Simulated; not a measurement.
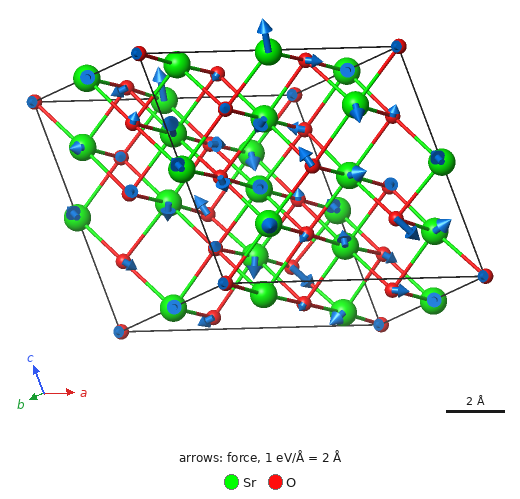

Starting geometry of crystalline SrO (set up in P1) with the computed forces as blue arrows. A ball-and-stick model of the cell of the calculation, seen from a free direction.

These are results of DFT PBE, scalar-relativistic, plane waves, PAW, not measurements.

The input:
```yaml
crystal:
  lattice:
    - [5.1949040401, -5.1949040401, 5.1949040401]
    - [-5.1949040401, 5.1949040401, 5.1949040401]
    - [-5.1949040401, -5.1949040401, -5.1949040401]
  atoms:
    - { symbol: Sr, position: [0.2571591934, 0.0093149435, 0.2542271369] }
    - { symbol: Sr, position: [0.4974913343, -0.002093212, -0.0086671405] }
    - { symbol: Sr, position: [0.7556601957, 0.0045630936, 0.7542626306] }
    - { symbol: Sr, position: [-0.0080397015, 0.2532658719, 0.2490426752] }
    - { symbol: Sr, position: [0.2499063986, 0.2526448141, -0.0026541398] }
    - { symbol: Sr, position: [-0.0021960815, -0.0047737183, 0.4956643232] }
    - { symbol: Sr, position: [0.7437119264, 0.496223392, 0.2436909127] }
    - { symbol: Sr, position: [0.5011422254, 0.2460773909, 0.7525453534] }
    - { symbol: Sr, position: [0.7490514336, 0.256057074, 0.5001495628] }
    - { symbol: Sr, position: [0.0010520151, 0.4973039207, -0.0026997429] }
    - { symbol: Sr, position: [0.5062263063, 0.7555583943, 0.2601506332] }
    - { symbol: Sr, position: [0.2568618436, 0.5103436153, 0.7501624967] }
    - { symbol: Sr, position: [0.7611133227, 0.754468087, 0.0077539715] }
    - { symbol: Sr, position: [0.4962506771, 0.4933260091, 0.4992065587] }
    - { symbol: Sr, position: [0.0055958627, 0.7528209179, 0.7502849506] }
    - { symbol: Sr, position: [0.2497735385, 0.747681013, 0.4997577256] }
    - { symbol: O, position: [0.2501986508, 0.2467349033, 0.505841841] }
    - { symbol: O, position: [0.5000614974, 0.2526368587, 0.2531140942] }
    - { symbol: O, position: [0.7443887826, 0.2489300424, 0.0001361371] }
    - { symbol: O, position: [-0.0048661171, 0.4931656818, 0.4933707435] }
    - { symbol: O, position: [0.2476534542, 0.4998755855, 0.2491965434] }
    - { symbol: O, position: [0.9958596627, 0.2504130348, 0.7495329968] }
    - { symbol: O, position: [0.7500505804, 0.7502045231, 0.5000473996] }
    - { symbol: O, position: [0.5057015823, 0.4993616915, 0.0016755546] }
    - { symbol: O, position: [0.7599241162, 0.5037895259, 0.7515186301] }
    - { symbol: O, position: [-0.0045762625, 0.7499643843, 0.2542330625] }
    - { symbol: O, position: [0.4996106678, -0.0038664988, 0.4944252437] }
    - { symbol: O, position: [0.2569710571, 0.7489518148, 0.0013626611] }
    - { symbol: O, position: [0.7453266117, 0.0014227654, 0.2587360261] }
    - { symbol: O, position: [0.4917973799, 0.7462729705, 0.7481893842] }
    - { symbol: O, position: [0.0011492279, -0.004133631, -0.0007141308] }
    - { symbol: O, position: [0.2543048397, 0.0037951082, 0.7510717094] }
basis:
  ecutwfc: 420
  xc_grid: 2
kpoints:
  mp_grid: { grid: [2, 2, 2], shift: [0.5, 0.5, 0.5] }
hamiltonian:
  xc: pbe
scf:
  occupations: { method: gaussian, width: 0.02 }
output:
  forces: true
  stress: false
  eigenvalues: true
relax:
  adjacent_minimum: "off"
  f_tol: 0.03
  max_steps: 25
```

Run as
```bash
dft run input.yaml --threads 8 --pin off --max-ram 14336MiB --backend cpu --events-out ev --progress --plain --runs-dir out
```

Question: Is this structure relaxed? If not, where do the atoms go?

Answer: It isn't relaxed: the largest force vector, on Sr12, is 0.75 eV/Å. The atoms end up moving mostly along the starting forces (cosine between the two patterns 0.86). After 1 accepted move (2 points after the start) the energy has fallen by 9.3 meV per atom. Largest force component: 0.67 eV/Å at the start, 0.029 eV/Å at the end. The line search rejected the trial step at point 1 of the run, counted from 0. O29 moves most: 0.097 Å roughly along [2 0 −3]. By element the largest moves are O 0.097 Å, Sr 0.086 Å. The cell doesn't change. Near-neighbour distances that change, for instance: Sr12–O30 2.456 → 2.584 Å, Sr1–Sr14 3.556 → 3.670 Å, Sr13–O30 2.707 → 2.601 Å, Sr12–O22 2.703 → 2.607 Å. Among the angles between lasting bonds that change: Sr1–O17–Sr12 174.1° → 179.7°, O17–Sr12–O28 174.7° → 179.7°, Sr9–O29–Sr13 175.8° → 179.8°. The space group (tolerance 0.01 Å) goes from P1 (No. 1) to Fm-3m (No. 225).

The PBE relaxation behind this (32 atoms in its input) took 26 s (wall time) on 8 threads of Arm Neoverse V2, with a peak memory of 1.9 GiB. The host was shared, so the time is rough. The program was a development build.
